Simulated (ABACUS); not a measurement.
Electronic-structure run, with input and output: Ru

- system: Ru (P6₃/mmc, 2 atoms in the cell)
- method: Kohn-Sham DFT of a periodic cell, LDA, PseudoDojo NC SR 0.4.1 LDA stringent, no spin polarisation (ABACUS 3.10.1)

The structure derives from an entry of the Crystallography Open Database. It belongs to a series of runs on one base structure; here: bands on the converged density.

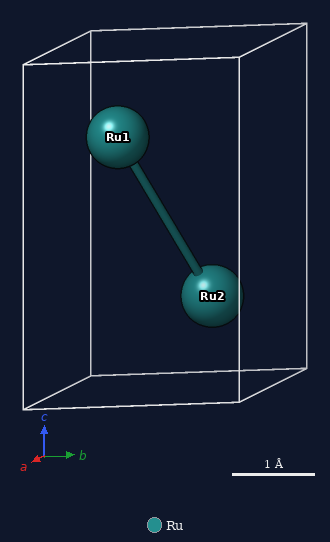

*The structure (ball-and-stick view of the cell of the calculation, seen slightly off an axis; atoms are numbered from 1 in the order of the input).*

Near neighbours in the crystal (not all of them lie inside the picture): Ru has 12 Ru at 2.65 to 2.71 Å.

Input file
```
INPUT_PARAMETERS
suffix              Ru
calculation         nscf
basis_type          pw
pseudo_dir          ./
symmetry            -1
dft_functional      pz
ecutwfc             89.0
pseudo_rcut         10
nspin               1
nbands              26
ks_solver           dav
smearing_method     fd
smearing_sigma      0.00367493
scf_thr             1e-08
scf_nmax            100
mixing_type         broyden
mixing_beta         0.7
init_chg            file
pw_diag_thr         1e-07
out_band            1
kpar                4
```

File STRU
```
ATOMIC_SPECIES
Ru 101.0700 Ru.upf

LATTICE_CONSTANT
1.8897261246

LATTICE_VECTORS
2.7058000000 0.0000000000 0.0000000000
-1.3529000000 2.3432915376 0.0000000000
0.0000000000 0.0000000000 4.2819000000

ATOMIC_POSITIONS
Cartesian

Ru
0.0
2
1.3529000001 0.7810971791 3.2114250000 1 1 1
-0.0000000001 1.5621943585 1.0704750000 1 1 1
```

File KPT
```
K_POINTS
12
Line
0.00000000 0.00000000 0.00000000 10 // G
0.50000000 0.00000000 0.00000000 10 // M
0.33333333 0.33333333 0.00000000 10 // K
0.00000000 0.00000000 0.00000000 10 // G
0.00000000 0.00000000 0.50000000 10 // A
0.50000000 0.00000000 0.50000000 10 // L
0.33333333 0.33333333 0.50000000 10 // H
0.00000000 0.00000000 0.50000000 1 // A
0.50000000 0.00000000 0.50000000 10 // L
0.50000000 0.00000000 0.00000000 1 // M
0.33333333 0.33333333 0.00000000 10 // K
0.33333333 0.33333333 0.50000000 1 // H
```

Hardware: 4 threads of Intel Xeon (Sapphire Rapids), 16 GiB of memory available, shared host.

Command:
```bash
OMP_NUM_THREADS=1 mpirun -np 4 abacus > log
```

What the program printed
```
ABACUS v3.10.1

               Atomic-orbital Based Ab-initio Computation at UStc

 ------------------------------------------------------------------------------------

 READING GENERAL INFORMATION
                           global_out_dir = OUT.Ru/
                           global_in_card = INPUT
                               pseudo_dir = ./
                              orbital_dir =
                                    DSIZE = 4
                                    GSIZE = 1

 READING UNITCELL INFORMATION
                                    ntype = 1
                  lattice constant (Bohr) = 1.88973
              lattice constant (Angstrom) = 1

 READING ATOM TYPE 1
                               atom label = Ru
                      L=0, number of zeta = 1
                      L=1, number of zeta = 1
                      L=2, number of zeta = 1
             number of atom for this type = 2

                        TOTAL ATOM NUMBER = 2
CARTESIAN COORDINATES ( UNIT =       1.889726124600 Bohr ).
    atom                   x                   y                   z     mag                  vx                  vy                  vz
tauc_Ru1            1.3529000001        0.7810971791        3.2114250000  0.0000        0.0000000000        0.0000000000        0.0000000000
tauc_Ru2           -0.0000000001        1.5621943585        1.0704750000  0.0000        0.0000000000        0.0000000000        0.0000000000

                          Volume (Bohr^3) = 183.213
                             Volume (A^3) = 27.1493

 Lattice vectors: (Cartesian coordinate: in unit of a_0)
              +2.7058                  +0                  +0
              -1.3529            +2.34329                  +0
                   +0                  +0             +4.2819
 Reciprocal vectors: (Cartesian coordinate: in unit of 2 pi/a_0)
            +0.369576           +0.213375                  -0
                   -0            +0.42675                  -0
                   +0                  -0           +0.233541
 The esolver type has been set to : ksdft_pw

                PAO radial cut off (Bohr) = 10

 Read in pseudopotential file is Ru.upf
                     pseudopotential type = NC
          exchange-correlation functional = SLAPWNOGXNOGC
                 nonlocal core correction = 1
                        valence electrons = 16
                                     lmax = 2
                           number of zeta = 4
                     number of projectors = 6
                           L of projector = 0
                           L of projector = 0
                           L of projector = 1
                           L of projector = 1
                           L of projector = 2
                           L of projector = 2
 XC functional updated to : pz
          exchange-correlation functional = PZ
     initial pseudo atomic orbital number = 20

 SETUP THE ELECTRONS NUMBER
            electron number of element Ru = 16
      total electron number of element Ru = 32
            AUTOSET number of electrons:  = 32
                           occupied bands = 16
                                   NBANDS = 26
                                   NLOCAL = 18

%%%%%%%%%%%%%%%%%%%%%%%%%%%%%%%%%%%%%%%%%%%%%%%%%%%%%%%%%%%%%%%%%%%%%%%%%%%%%%%%%%%%%%%%%%%%%%%%%%%%%%%%%%
 Warning: the number of valence electrons in pseudopotential > 8 for Ru: [Kr] 4d7 5s1
 Pseudopotentials with additional electrons can yield (more) accurate outcomes, but may be less efficient.
 If you're confident that your chosen pseudopotential is appropriate, you can safely ignore this warning.
%%%%%%%%%%%%%%%%%%%%%%%%%%%%%%%%%%%%%%%%%%%%%%%%%%%%%%%%%%%%%%%%%%%%%%%%%%%%%%%%%%%%%%%%%%%%%%%%%%%%%%%%%%

 SETUP THE PLANE WAVE BASIS
 energy cutoff for charge/potential (unit:Ry) = 356
            fft grid for charge/potential = [ 32, 32, 50 ]
                        fft grid division = [ 1, 1, 1 ]
        big fft grid for charge/potential = [ 32, 32, 50 ]
                                     nbxx = 51200
                                     nrxx = 51200

 SETUP PLANE WAVES FOR CHARGE/POTENTIAL
                    number of plane waves = 20881
                         number of sticks = 649

 PARALLEL PW FOR CHARGE/POTENTIAL
     PROC   COLUMNS(POT)             PW
        1            649          20881
 --------------- sum -------------------
        1            649          20881
                            number of |g| = 1047
                                  max |g| = 32.1972
                                  min |g| = 0

----------- Double Check Mixing Parameters Begin ------------
mixing_type: broyden
mixing_beta: 0.7
mixing_gg0: 1
mixing_gg0_min: 0.1
mixing_ndim: 8
----------- Double Check Mixing Parameters End ------------

 SETUP K-POINTS
                                    nspin = 1
                                   nkstot = 93
K-POINTS DIRECT COORDINATES
 KPOINTS    DIRECT_X    DIRECT_Y    DIRECT_Z  WEIGHT
       1  0.00000000  0.00000000  0.00000000  1.0000
       2  0.05000000  0.00000000  0.00000000  1.0000
       3  0.10000000  0.00000000  0.00000000  1.0000
       4  0.15000000  0.00000000  0.00000000  1.0000
       5  0.20000000  0.00000000  0.00000000  1.0000
       6  0.25000000  0.00000000  0.00000000  1.0000
       7  0.30000000  0.00000000  0.00000000  1.0000
       8  0.35000000  0.00000000  0.00000000  1.0000
       9  0.40000000  0.00000000  0.00000000  1.0000
      10  0.45000000  0.00000000  0.00000000  1.0000
      11  0.50000000  0.00000000  0.00000000  1.0000
      12  0.48333333  0.03333333  0.00000000  1.0000
      13  0.46666667  0.06666667  0.00000000  1.0000
      14  0.45000000  0.10000000  0.00000000  1.0000
      15  0.43333333  0.13333333  0.00000000  1.0000
      16  0.41666666  0.16666666  0.00000000  1.0000
      17  0.40000000  0.20000000  0.00000000  1.0000
      18  0.38333333  0.23333333  0.00000000  1.0000
      19  0.36666666  0.26666666  0.00000000  1.0000
      20  0.35000000  0.30000000  0.00000000  1.0000
      21  0.33333333  0.33333333  0.00000000  1.0000
      22  0.30000000  0.30000000  0.00000000  1.0000
      23  0.26666666  0.26666666  0.00000000  1.0000
      24  0.23333333  0.23333333  0.00000000  1.0000
      25  0.20000000  0.20000000  0.00000000  1.0000
      26  0.16666666  0.16666666  0.00000000  1.0000
      27  0.13333333  0.13333333  0.00000000  1.0000
      28  0.10000000  0.10000000  0.00000000  1.0000
      29  0.06666667  0.06666667  0.00000000  1.0000
      30  0.03333333  0.03333333  0.00000000  1.0000
[... 63 further k points ...]

           k-point number in this process = 24
       minimum distributed K point number = 23

[... K-POINTS CARTESIAN COORDINATES: 24 rows ...]

[... K-POINTS DIRECT COORDINATES: 24 rows ...]

 SETUP PLANE WAVES FOR WAVE FUNCTIONS
     energy cutoff for wavefunc (unit:Ry) = 89
              fft grid for wave functions = [ 32, 32, 50 ]
                    number of plane waves = 3357
                         number of sticks = 199

 PARALLEL PW FOR WAVE FUNCTIONS
     PROC   COLUMNS(POT)             PW
        1            199           3357
 --------------- sum -------------------
        1            199           3357

 SETUP NONLOCAL PSEUDOPOTENTIALS IN PLANE WAVE BASIS
 Ru non-local projectors:
 projector 1 L=0
 projector 2 L=0
 projector 3 L=1
 projector 4 L=1
 projector 5 L=2
 projector 6 L=2
      TOTAL NUMBER OF NONLOCAL PROJECTORS = 36

 Init Non-Local PseudoPotential table :
 Init Non-Local-Pseudopotential done.

                                     npwx = 2647

 Make real space PAO into reciprocal space.
       max mesh points in Pseudopotential = 1001
     dq(describe PAO in reciprocal space) = 0.01
                                    max q = 1136

 number of pseudo atomic orbitals for Ru is 4
WARNING: norm of atomic wavefunction # 3 of atomic type Ru is 0.999996, renormalized
WARNING: norm of atomic wavefunction # 4 of atomic type Ru is 0.999748, renormalized

 -------------------------------------------
 NONSELF-CONSISTENT
 -------------------------------------------
                                 init_chg = file
 try to read charge from file
 Read in the charge density: OUT.Ru//Ru-CHARGE-DENSITY.restart

 PW ALGORITHM --------------- ION=   1  ELEC=   1--------------------------------
 k(1/93) Iter steps (avg)=16 threshold=1e-07
 k(2/93) Iter steps (avg)=15 threshold=1e-07
 k(3/93) Iter steps (avg)=14 threshold=1e-07
 k(4/93) Iter steps (avg)=13 threshold=1e-07
 k(5/93) Iter steps (avg)=11 threshold=1e-07
 k(6/93) Iter steps (avg)=12 threshold=1e-07
 k(7/93) Iter steps (avg)=11 threshold=1e-07
 k(8/93) Iter steps (avg)=11 threshold=1e-07
 k(9/93) Iter steps (avg)=12 threshold=1e-07
 k(10/93) Iter steps (avg)=11 threshold=1e-07
 k(11/93) Iter steps (avg)=11 threshold=1e-07
 k(12/93) Iter steps (avg)=11 threshold=1e-07
 k(13/93) Iter steps (avg)=11 threshold=1e-07
 k(14/93) Iter steps (avg)=11 threshold=1e-07
 k(15/93) Iter steps (avg)=10 threshold=1e-07
 k(16/93) Iter steps (avg)=11 threshold=1e-07
 k(17/93) Iter steps (avg)=11 threshold=1e-07
 k(18/93) Iter steps (avg)=10 threshold=1e-07
 k(19/93) Iter steps (avg)=12 threshold=1e-07
 k(20/93) Iter steps (avg)=13 threshold=1e-07
 k(21/93) Iter steps (avg)=12 threshold=1e-07
 k(22/93) Iter steps (avg)=11 threshold=1e-07
 k(23/93) Iter steps (avg)=11 threshold=1e-07
 k(24/93) Iter steps (avg)=11 threshold=1e-07
[... levels at 24 k points of this process ...]

 Density error is 0.00000000000
                          Error Threshold = 1.00000000000e-07
----------------------------------------------------------
     Energy           Rydberg                 eV
----------------------------------------------------------
 E_KohnSham     -404.5185969467      -5503.7578654405
 E_KS(sigma->0) -404.5180953414      -5503.7510407498
 E_Harris       -404.5185969467      -5503.7578654405
 E_band         -8.0151027277        -109.0510671521
 E_one_elec     -65.1219350033       -886.0293808305
 E_Hartree      56.5977423126        770.0517893864
 E_xc           -68.0089881562       -925.3097541389
 E_Ewald        -327.9844128891      -4462.4568704762
 E_entropy(-TS) -0.0010032107        -0.0136493813
 E_descf        0.0000000000         0.0000000000
 E_exx          0.0000000000         0.0000000000
 E_Fermi        1.7453498064         23.7467023709
----------------------------------------------------------

 charge density convergence is achieved
 final etot is -5503.7578654 eV
 EFERMI = 23.746702371 eV

 STATE ENERGY(eV) AND OCCUPATIONS    NSPIN == 1
 1/24 kpoint (Cartesian) = 0.0000 0.0000 0.0000 (2647 pws)
       1       -49.5941      0.0215054
       2       -49.3875      0.0215054
       3       -20.1367      0.0215054
       4       -19.2099      0.0215054
       5       -19.2099      0.0215054
       6       -19.0380      0.0215054
       7       -19.0380      0.0215054
       8       -18.9788      0.0215054
       9        15.3382      0.0215054
      10        17.1518      0.0215054
      11        20.7756      0.0215054
      12        20.7756      0.0215054
      13        20.9634      0.0215054
      14        21.4610      0.0215054
      15        21.4610      0.0215054
      16        22.0093      0.0215054
      17        22.0093      0.0215054
      18        24.6034    7.78197e-10
      19        24.6034    7.78197e-10
      20        24.6719    1.97691e-10
      21        33.6408    2.47439e-88
      22        38.5023        0.00000
      23        41.0760        0.00000
      24        41.6911        0.00000
      25        46.2270        0.00000
      26        46.2270        0.00000

 2/24 kpoint (Cartesian) = 0.018479 0.010669 0.0000 (2627 pws)
       1       -49.5904      0.0215054
       2       -49.3860      0.0215054
       3       -20.1280      0.0215054
       4       -19.2284      0.0215054
       5       -19.2161      0.0215054
       6       -19.0572      0.0215054
       7       -19.0405      0.0215054
       8       -18.9827      0.0215054
       9        15.4315      0.0215054
      10        17.2244      0.0215054
      11        20.5672      0.0215054
      12        20.8516      0.0215054
      13        21.1494      0.0215054
      14        21.4187      0.0215054
      15        21.5311      0.0215054
      16        21.9197      0.0215054
      17        21.9506      0.0215054
      18        23.6254      0.0197579
      19        24.6402    3.73012e-10
      20        25.7729    5.40800e-20
      21        33.6273    3.24136e-88
      22        38.6632        0.00000
      23        41.1848        0.00000
      24        41.8241        0.00000
      25        45.6054        0.00000
      26        45.6262        0.00000

 3/24 kpoint (Cartesian) = 0.036958 0.021338 0.0000 (2615 pws)
       1       -49.5795      0.0215054
       2       -49.3818      0.0215054
       3       -20.1024      0.0215054
       4       -19.2821      0.0215054
       5       -19.2341      0.0215054
       6       -19.1128      0.0215054
       7       -19.0480      0.0215054
       8       -18.9948      0.0215054
       9        15.7034      0.0215054
      10        17.4273      0.0215054
      11        20.2599      0.0215054
      12        21.0769      0.0215054
      13        21.2730      0.0215054
      14        21.4473      0.0215054
      15        21.5954      0.0215054
      16        21.7382      0.0215054
      17        21.7908      0.0215054
      18        22.8443      0.0215054
      19        24.7364    5.44640e-11
      20        26.9822    1.69649e-30
      21        33.5845    7.63613e-88
      22        39.0857        0.00000
      23        41.4793        0.00000
      24        42.1370        0.00000
      25        44.2042        0.00000
      26        44.5106        0.00000

 4/24 kpoint (Cartesian) = 0.055436 0.032006 0.0000 (2605 pws)
       1       -49.5624      0.0215054
       2       -49.3755      0.0215054
       3       -20.0612      0.0215054
       4       -19.3659      0.0215054
       5       -19.2615      0.0215054
       6       -19.1981      0.0215054
       7       -19.0602      0.0215054
       8       -19.0148      0.0215054
       9        16.1274      0.0215054
      10        17.7084      0.0215054
      11        19.9550      0.0215054
      12        20.9881      0.0215054
      13        21.1231      0.0215054
      14        21.4420      0.0215054
      15        21.5658      0.0215054
      16        21.7721      0.0215054
      17        22.0724      0.0215054
      18        22.3785      0.0215054
      19        24.8620    4.41768e-12
      20        28.2393    2.04305e-41
      21        33.5101    3.37598e-87
      22        39.4764        0.00000
      23        41.7758        0.00000
      24        42.1813        0.00000
      25        43.0540        0.00000
      26        43.2637        0.00000

 5/24 kpoint (Cartesian) = 0.073915 0.042675 0.0000 (2599 pws)
       1       -49.5403      0.0215054
       2       -49.3681      0.0215054
       3       -20.0063      0.0215054
       4       -19.4715      0.0215054
       5       -19.3035      0.0215054
       6       -19.2952      0.0215054
       7       -19.0764      0.0215054
       8       -19.0429      0.0215054
       9        16.6501      0.0215054
      10        17.9561      0.0215054
      11        19.7525      0.0215054
      12        20.2673      0.0215054
      13        20.9950      0.0215054
      14        21.3126      0.0215054
      15        21.9303      0.0215054
      16        22.0928      0.0215054
      17        22.1979      0.0215054
      18        22.5165      0.0215054
      19        24.9899    3.42352e-13
      20        29.5214    1.49210e-52
      21        33.4114    2.43272e-86
      22        39.0055        0.00000
      23        41.3044        0.00000
      24        41.9283        0.00000
      25        42.2494        0.00000
      26        42.8580        0.00000

 6/24 kpoint (Cartesian) = 0.092394 0.053344 0.0000 (2585 pws)
       1       -49.5149      0.0215054
       2       -49.3606      0.0215054
       3       -19.9408      0.0215054
       4       -19.5886      0.0215054
       5       -19.4180      0.0215054
       6       -19.3315      0.0215054
       7       -19.0950      0.0215054
       8       -19.0788      0.0215054
       9        17.1744      0.0215054
      10        18.0248      0.0215054
      11        19.5822      0.0215054
      12        19.7874      0.0215054
      13        20.9791      0.0215054
      14        21.0601      0.0215054
      15        21.8699      0.0215054
      16        22.5151      0.0215054
      17        22.7537      0.0215054
      18        23.0448      0.0215054
      19        25.1032    3.54972e-14
      20        30.8038    1.08386e-63
      21        33.3070    1.96415e-85
      22        37.6021        0.00000
      23        40.3839        0.00000
      24        40.6053        0.00000
      25        42.9031        0.00000
      26        43.1114        0.00000

[... levels at 18 further k points ...]

 --------------------------------------------
 !FINAL_ETOT_IS -5503.757865440508 eV
 --------------------------------------------

 Output bands in file: OUT.Ru/BANDS_1.dat
```

Results in brief

- outcome: converged
- space group (tolerance 0.01 Å): P6₃/mmc (194)
- electrons treated: 32
- Fermi energy of the self-consistent step: 23.500 eV
- wall time: 4.2 s (CPU time 17 s)
- peak memory: 0.36 GiB
